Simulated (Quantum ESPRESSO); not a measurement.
# MgS (Niningerite) (P1) in Quantum ESPRESSO: convergence with density cutoff

Aim: find how far density cutoff must go before the results for MgS (Niningerite) settle, at PBEsol. This setting moves, with any that are tied to it; all else stays.

All numbers are computed with Quantum ESPRESSO 7.5; they aren't measurements. Logs are shortened: lines on timing, memory, paths and dates and some standing lists are left out, and cuts for length are marked.

## Step 1: The cell of the first run

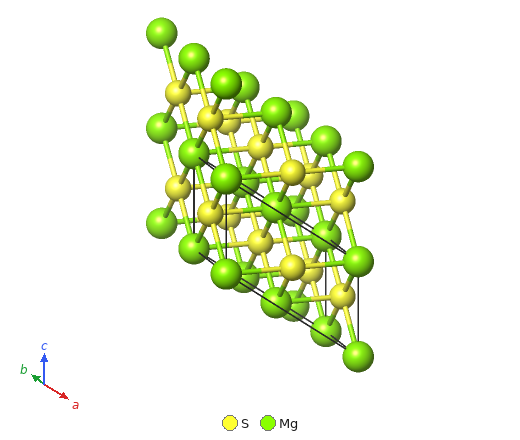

The structure, seen slightly off an axis (sulfur yellow, magnesium green).

The cell isn't the ideal one: atoms moved at random, drawn with an rms of 0.02 Å.

## Step 2: With density cutoff 180 Ry

The input, pw.in:

```
&CONTROL
  calculation = 'scf'
  prefix = 'pwscf'
  outdir = './tmp'
  pseudo_dir = './pseudo'
  tprnfor = .true.
  tstress = .true.
  disk_io = 'nowf'
/
&SYSTEM
  ibrav = 0
  nat = 2
  ntyp = 2
  ecutwfc = 45
  ecutrho = 180
  nbnd = 14
  occupations = 'smearing'
  smearing = 'gaussian'
  degauss = 0.00999582
/
&ELECTRONS
  conv_thr = 4d-10
  electron_maxstep = 120
  mixing_beta = 0.5
/
ATOMIC_SPECIES
S     32.0600 s_pbesol_v1.4.uspp.F.UPF
Mg    24.3050 mg_pbesol_v1.4.uspp.F.UPF
CELL_PARAMETERS angstrom
   0.0000000000    2.6016500000    2.6016500000
   2.6016500000    0.0000000000    2.6016500000
   2.6016500000    2.6016500000    0.0000000000
ATOMIC_POSITIONS crystal
S      0.4987680000    0.5010940000    0.5043800000
Mg    -0.0033640000    0.0018520000    0.0027120000
K_POINTS automatic
9 9 9 0 0 0
```

Potentials or basis: GBRV 1.5 PBEsol.

Launch:

```bash
> OMP_NUM_THREADS=1 pw.x -in pw.in > pw.out
```

pw.out:

```text
This program is part of the open-source Quantum ESPRESSO suite
     for quantum simulation of materials; please cite
[... 6 lines left out ...]
     --------------------
     sticks:   dense  smooth     PW     G-vecs:    dense   smooth      PW
     Sum         595     595    187                 9721     9721    1687

     Using Slab Decomposition

     bravais-lattice index     =            0
     lattice parameter (alat)  =       6.9528  a.u.
     unit-cell volume          =     237.6694 (a.u.)^3
     number of atoms/cell      =            2
     number of atomic types    =            2
     number of electrons       =        16.00
     number of Kohn-Sham states=           14
     kinetic-energy cutoff     =      45.0000  Ry
     charge density cutoff     =     180.0000  Ry
     scf convergence threshold =      4.0E-10
     mixing beta               =       0.5000
     number of iterations used =            8  plain     mixing
     Exchange-correlation= SLA  PW   PSX  PSC
                           (   1   4  10   8   0   0   0)

     celldm(1)=   6.952848  celldm(2)=   0.000000  celldm(3)=   0.000000
     celldm(4)=   0.000000  celldm(5)=   0.000000  celldm(6)=   0.000000

     crystal axes: (cart. coord. in units of alat)
               a(1) = (   0.000000   0.707107   0.707107 )
               a(2) = (   0.707107   0.000000   0.707107 )
               a(3) = (   0.707107   0.707107   0.000000 )

     reciprocal axes: (cart. coord. in units 2 pi/alat)
               b(1) = ( -0.707107  0.707107  0.707107 )
               b(2) = (  0.707107 -0.707107  0.707107 )
               b(3) = (  0.707107  0.707107 -0.707107 )

     PseudoPot. # 1 for S  read from file:
     s_pbesol_v1.4.uspp.F.UPF
     Pseudo is Ultrasoft + core correction, Zval =  6.0
     Generated by new atomic code, or converted to UPF format
     Using radial grid of  907 points,  6 beta functions with:
                l(1) =   0
                l(2) =   0
                l(3) =   1
                l(4) =   1
                l(5) =   2
                l(6) =   2
     Q(r) pseudized with  8 coefficients,  rinner =    1.300   1.300   1.300
                                                       1.300   1.300

     PseudoPot. # 2 for Mg read from file:
     mg_pbesol_v1.4.uspp.F.UPF
     Pseudo is Ultrasoft, Zval = 10.0
     Generated by new atomic code, or converted to UPF format
     Using radial grid of  821 points,  7 beta functions with:
                l(1) =   0
                l(2) =   0
                l(3) =   0
                l(4) =   1
                l(5) =   1
                l(6) =   2
                l(7) =   2
     Q(r) pseudized with  8 coefficients,  rinner =    1.200   1.200   1.200
                                                       1.200   1.200

     atomic species   valence    mass     pseudopotential
     S                 6.00    32.06000     S ( 1.00)
     Mg               10.00    24.30500     Mg( 1.00)

     No symmetry found

   Cartesian axes

     site n.     atom                  positions (alat units)
         1        S      tau(   1) = (   0.7109775   0.7093328   0.7070092  )
         2        Mg     tau(   2) = (   0.0032272  -0.0004610  -0.0010691  )

     number of k points=   365  Gaussian smearing, width (Ry)=  0.0100

     Number of k-points >= 100: set verbosity='high' to print them.

     Dense  grid:     9721 G-vectors     FFT dimensions: (  30,  30,  30)

     Initial potential from superposition of free atoms

     starting charge      15.6997, renormalised to      16.0000
     Starting wfcs are    9 randomized atomic wfcs +    5 random wfcs

     Self-consistent Calculation

     iteration #  1     ecut=    45.00 Ry     beta= 0.50
     Davidson diagonalization with overlap
     ethr =  1.00E-02,  avg # of iterations =  7.6

     Threshold (ethr) on eigenvalues was too large:
     Diagonalizing with lowered threshold

     Davidson diagonalization with overlap
     ethr =  9.77E-04,  avg # of iterations =  1.1

     total energy              =    -149.32236100 Ry
     estimated scf accuracy    <       0.15540950 Ry

     iteration #  2     ecut=    45.00 Ry     beta= 0.50
     Davidson diagonalization with overlap
     ethr =  9.71E-04,  avg # of iterations =  2.0
[... 36 lines left out ...]
     total energy              =    -149.34611383 Ry
     estimated scf accuracy    <          9.6E-09 Ry

     iteration #  8     ecut=    45.00 Ry     beta= 0.50
     Davidson diagonalization with overlap
     ethr =  6.00E-11,  avg # of iterations =  2.2

     End of self-consistent calculation

     Number of k-points >= 100: set verbosity='high' to print the bands.

     the Fermi energy is     8.0242 ev

!    total energy              =    -149.34611383 Ry
     estimated scf accuracy    <          5.4E-11 Ry
     smearing contrib. (-TS)   =      -0.00000000 Ry
     internal energy E=F+TS    =    -149.34611383 Ry

     The total energy is F=E-TS. E is the sum of the following terms:
     one-electron contribution =     -98.58260141 Ry
     hartree contribution      =      51.05656727 Ry
     xc contribution           =     -25.10704166 Ry
     ewald contribution        =     -76.71303804 Ry

     convergence has been achieved in   8 iterations

     Forces acting on atoms (cartesian axes, Ry/au):

     atom    1 type  1   force =    -0.00026576   -0.00107384   -0.00038571
     atom    2 type  2   force =     0.00026576    0.00107384    0.00038571

     Total force =     0.001657     Total SCF correction =     0.000003

     Computing stress (Cartesian axis) and pressure

          total   stress  (Ry/bohr**3)                   (kbar)     P=      -10.58
  -0.00007220  -0.00000004  -0.00000001          -10.62       -0.01       -0.00
  -0.00000004  -0.00007144  -0.00000003           -0.01      -10.51       -0.00
  -0.00000001  -0.00000003  -0.00007214           -0.00       -0.00      -10.61

=------------------------------------------------------------------------------=
   JOB DONE.
=------------------------------------------------------------------------------=
```

Wall time 75 s (1 thread of Arm Neoverse V2, shared host); peak memory 0.16 GiB.

Results:

```
Free energy            : -2031.9574 eV
Pressure               : -1.1 GPa
Largest force          : 0.030 eV/Å
Band gap on the k mesh : 2.84 eV, indirect (least direct gap 3.59 eV)
```

## Step 3: With density cutoff 225 Ry

Edit pw.in of step 2 so:

```diff
@@ -14,3 +14,3 @@
   ecutwfc = 45
-  ecutrho = 180
+  ecutrho = 225
   nbnd = 14
```

Potentials or basis: GBRV 1.5 PBEsol.

Launch:

```bash
> OMP_NUM_THREADS=1 pw.x -in pw.in > pw.out
```

Wall time 77 s (1 thread of Arm Neoverse V2, shared host); peak memory 0.17 GiB.

What came out:

```yaml
Free_energy: -2031.9574 eV
Pressure: -1.1 GPa
Largest_force: 0.030 eV/Å
Band_gap_on_the_k_mesh: 2.84 eV, indirect (least direct gap 3.59 eV)
```

## Step 4: With density cutoff 270 Ry

Edit pw.in of step 3 so:

```diff
@@ -14,3 +14,3 @@
   ecutwfc = 45
-  ecutrho = 225
+  ecutrho = 270
   nbnd = 14
```

Launch:

```bash
> OMP_NUM_THREADS=1 pw.x -in pw.in > pw.out
```

Run time: 77 s. Hardware: 1 thread of Arm Neoverse V2, shared host; peak memory 0.19 GiB.

Results:

- Free energy: -2031.9575 eV
- Pressure: -1.1 GPa
- Largest force: 0.030 eV/Å
- Band gap on the k mesh: 2.84 eV, indirect (least direct gap 3.59 eV)

## Step 5: With density cutoff 315 Ry

Edit pw.in of step 4 so:

```diff
@@ -14,3 +14,3 @@
   ecutwfc = 45
-  ecutrho = 270
+  ecutrho = 315
   nbnd = 14
```

Launch:

```bash
> OMP_NUM_THREADS=1 pw.x -in pw.in > pw.out
```

Wall time 78 s (1 thread of Arm Neoverse V2, shared host); peak memory 0.21 GiB.

What came out:

| Item | Value |
| --- | --- |
| Free energy | -2031.9576 eV |
| Pressure | -1.1 GPa |
| Largest force | 0.030 eV/Å |
| Band gap on the k mesh | 2.84 eV, indirect (least direct gap 3.59 eV) |

## Step 6: With density cutoff 360 Ry

Edit pw.in of step 5 so:

```diff
@@ -14,3 +14,3 @@
   ecutwfc = 45
-  ecutrho = 315
+  ecutrho = 360
   nbnd = 14
```

Potentials or basis: GBRV 1.5 PBEsol.

Launch:

```bash
> OMP_NUM_THREADS=1 pw.x -in pw.in > pw.out
```

It took 79 s on 1 thread of Arm Neoverse V2, shared host; peak memory 0.23 GiB.

Results (log left out):

```yaml
Free_energy: -2031.9575 eV
Pressure: -1.1 GPa
Largest_force: 0.030 eV/Å
Band_gap_on_the_k_mesh: 2.84 eV, indirect (least direct gap 3.59 eV)
```

## Step 7: With density cutoff 450 Ry

Edit pw.in of step 6 so:

```diff
@@ -14,3 +14,3 @@
   ecutwfc = 45
-  ecutrho = 360
+  ecutrho = 450
   nbnd = 14
```

Launch:

```bash
> OMP_NUM_THREADS=1 pw.x -in pw.in > pw.out
```

Run time: 81 s. Hardware: 1 thread of Arm Neoverse V2, shared host; peak memory 0.27 GiB.

It converged, with:

- Free energy: -2031.9575 eV
- Pressure: -1.1 GPa
- Largest force: 0.030 eV/Å
- Band gap on the k mesh: 2.84 eV, indirect (least direct gap 3.59 eV)

## Step 8: With density cutoff 540 Ry

Edit pw.in of step 7 so:

```diff
@@ -14,3 +14,3 @@
   ecutwfc = 45
-  ecutrho = 450
+  ecutrho = 540
   nbnd = 14
```

Launch:

```bash
> OMP_NUM_THREADS=1 pw.x -in pw.in > pw.out
```

Wall time 82 s (1 thread of Arm Neoverse V2, shared host); peak memory 0.31 GiB.

It converged, with:

```yaml
Free_energy: -2031.9575 eV
Pressure: -1.1 GPa
Largest_force: 0.030 eV/Å
Band_gap_on_the_k_mesh: 2.84 eV, indirect (least direct gap 3.59 eV)
```

## Step 9: With density cutoff 720 Ry

Edit pw.in of step 8 so:

```diff
@@ -14,3 +14,3 @@
   ecutwfc = 45
-  ecutrho = 540
+  ecutrho = 720
   nbnd = 14
```

Potentials or basis: GBRV 1.5 PBEsol.

Launch:

```bash
> OMP_NUM_THREADS=1 pw.x -in pw.in > pw.out
```

Run time: 86 s. Hardware: 1 thread of Arm Neoverse V2, shared host; peak memory 0.42 GiB.

Results (log left out):

```yaml
Free_energy: -2031.9575 eV
Pressure: -1.1 GPa
Largest_force: 0.030 eV/Å
Band_gap_on_the_k_mesh: 2.84 eV, indirect (least direct gap 3.59 eV)
```

## Step 10: Result

```
density cutoff  energy less the tightest run, at zero smearing (meV/atom)  SCF cycles  CPU time (s)  peak memory (GiB)
        180 Ry                                                       0.05           8            75               0.16
        225 Ry                                                       0.04           8            77               0.17
        270 Ry                                                       0.00           8            77               0.19
        315 Ry                                                      -0.03           8            78               0.21
        360 Ry                                                      -0.02           8            79               0.23
        450 Ry                                                      -0.01           8            81               0.27
        540 Ry                                                       0.00           8            82               0.31
        720 Ry                                                       0.00           8            86               0.42
```

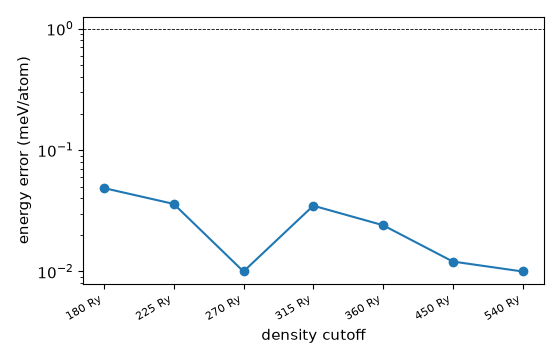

Size of the energy error against the tightest run, which is left out; errors under 0.01 meV/atom are drawn at 0.01, and the dashed line marks 1 meV/atom.

Against the tightest run, the energy stays within 1 meV/atom from 180 Ry on. The tightest run that finished is the yardstick and may itself not be fully converged.

Caveats: an odd mesh through Γ misses points on the zone boundary, where band edges often lie.
